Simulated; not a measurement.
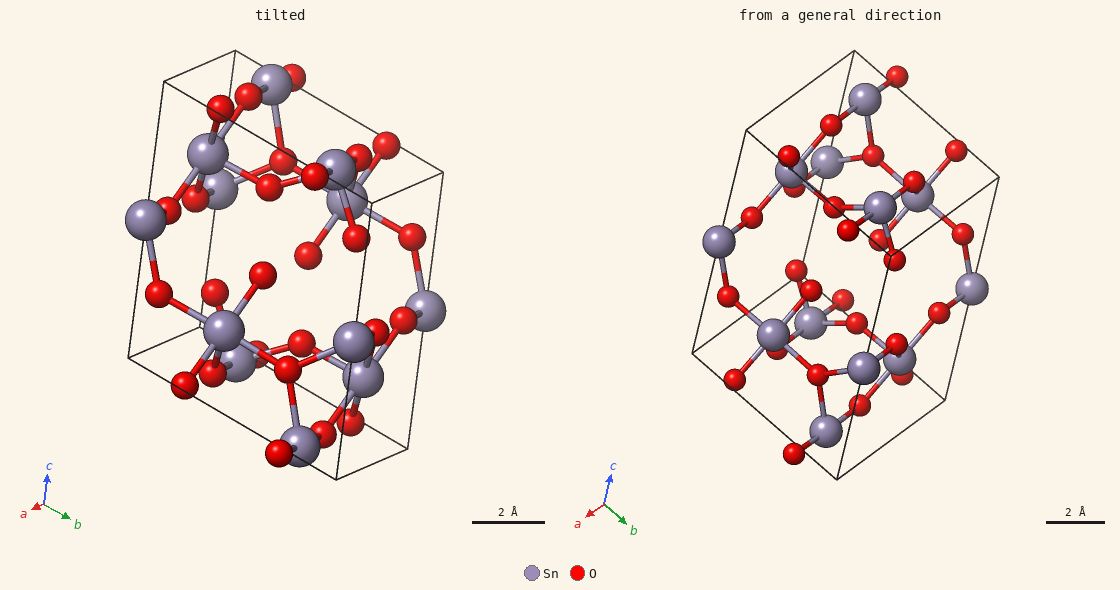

A ball-and-stick rendering, viewed slightly off an axis and from a general direction. The supercell is outlined; an atom on or near a face, edge or corner is repeated at each equivalent position. The host is SnO2, in a cell of 24 sites, and the cell carries a charge of -3.

Question: Describe the defect.

Answer: A tin vacancy. Around the empty site lie six O at about 2.2 Å.

Level of theory and settings: DFT PBE, scalar-relativistic, plane waves, PAW, a 420 eV plane-wave basis, 3×3×3 k-mesh, Gaussian smearing of 0.01 eV, collinear spins.

Question: Does the defect leave unpaired spin?

Answer: Yes, a net moment of 1.0 μB per cell in this solution, though bands are partly filled on the k-mesh, so it needn't be a moment of the defect.

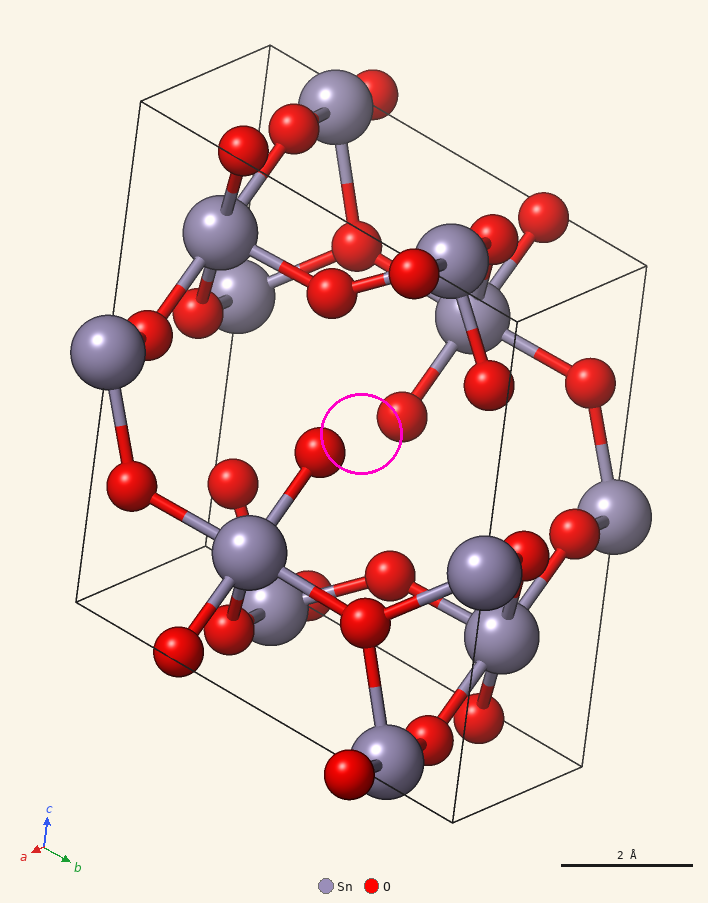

The same cell with a ring at the defect's site.

The atoms were relaxed in the host's cell with DFT PBE, scalar-relativistic, plane waves, PAW.

Time and hardware: the PBE relaxation behind this (23 atoms in its input) needed 3 min of wall time on 4 threads of Arm Neoverse V1, with a peak memory of 1.3 GiB. The machine was shared, so the time is rough. The program was a development build.
